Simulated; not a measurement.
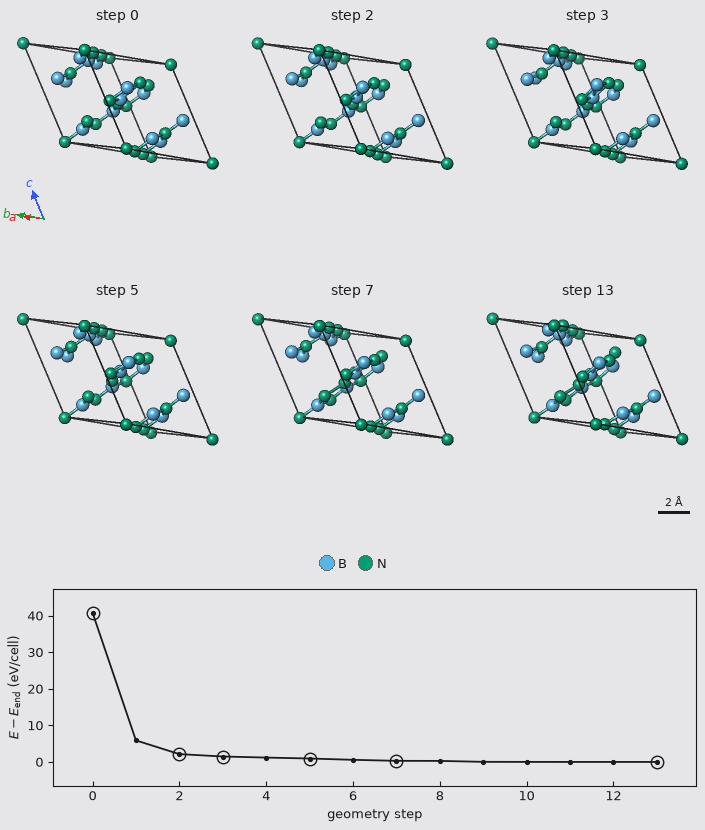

Frames of a relaxation of a defect cell of composition B₁₁N₁₂ (started half-way along a vacancy jump, in the symmetry of that start), marked on the history of the run. The picture is a ball-and-stick view of the cell of the calculation (origin shifted), seen from a free direction.

Computed with DFT PBEsol, scalar-relativistic, plane waves, PAW. Set-up: plane-wave cutoff 420 eV; k-point mesh 4 × 4 × 4; occupations gaussian; smearing width 0.05 eV; no spin polarisation; atoms relaxed in a fixed cell; force threshold 0.02 eV/Å; at most 60 steps.

Q: Describe the path.

A: After 13 geometry steps the energy has fallen by 40.833 eV per cell of the calculation. The largest force component goes from 190 to 0.013 eV/Å. The atom that moves furthest is an N atom (0.76 Å along [1 3 −2]). By element the largest moves are N 0.76 Å, B 0.61 Å. The cell doesn't change. Some distances before and after: N–N 2.504 → 1.504 Å, B–N 0.723 → 1.437 Å, B–B 2.169 → 2.708 Å, B–N 1.913 → 1.444 Å. New near contacts form: N–N (2.50 → 1.50 Å). Among the angles between lasting bonds that change: B–N–B 179.8° → 133.8°, N–B–N 139.1° → 117.1°, N–B–N 120.0° → 139.5°. Cost: 6.3 min on 4 threads of Arm Neoverse V1, with other jobs on the host, peak memory 0.98 GiB. From step 0 to 2: a B atom moves most (0.39 Å), energy −38.689 eV per cell of the calculation. From step 2 to 3: a B atom moves most (0.20 Å), energy −0.655 eV per cell of the calculation. From step 3 to 5: an N atom moves most (0.39 Å), energy −0.549 eV per cell of the calculation. From step 5 to 7: an N atom moves most (0.25 Å), energy −0.635 eV per cell of the calculation. From step 7 to 13: an N atom moves most (0.28 Å), energy −0.305 eV per cell of the calculation.

| step | E − E(0), meV/atom | largest force component, eV/Å |
| --- | --- | --- |
| 0 | 0.00 | 191.3152 |
| 1 | -1519.34 | 22.4615 |
| 2 | -1682.13 | 7.3736 |
| 3 | -1710.63 | 1.3326 |
| 4 | -1723.48 | 0.7962 |
| 5 | -1734.49 | 1.3099 |
| 6 | -1750.15 | 1.8501 |
| 7 | -1762.08 | 1.8851 |
| 8 | -1763.11 | 3.3599 |
| 9 | -1774.00 | 0.5416 |
| 10 | -1774.72 | 0.3399 |
| 11 | -1775.29 | 0.0934 |
| 12 | -1775.35 | 0.0228 |
| 13 | -1775.36 | 0.0129 |

Limits of the set-up: the cell has an odd number of electrons but was run without spin polarisation; the periodic images lie only 6.3 Å apart, so the values are limited by the cell's size.
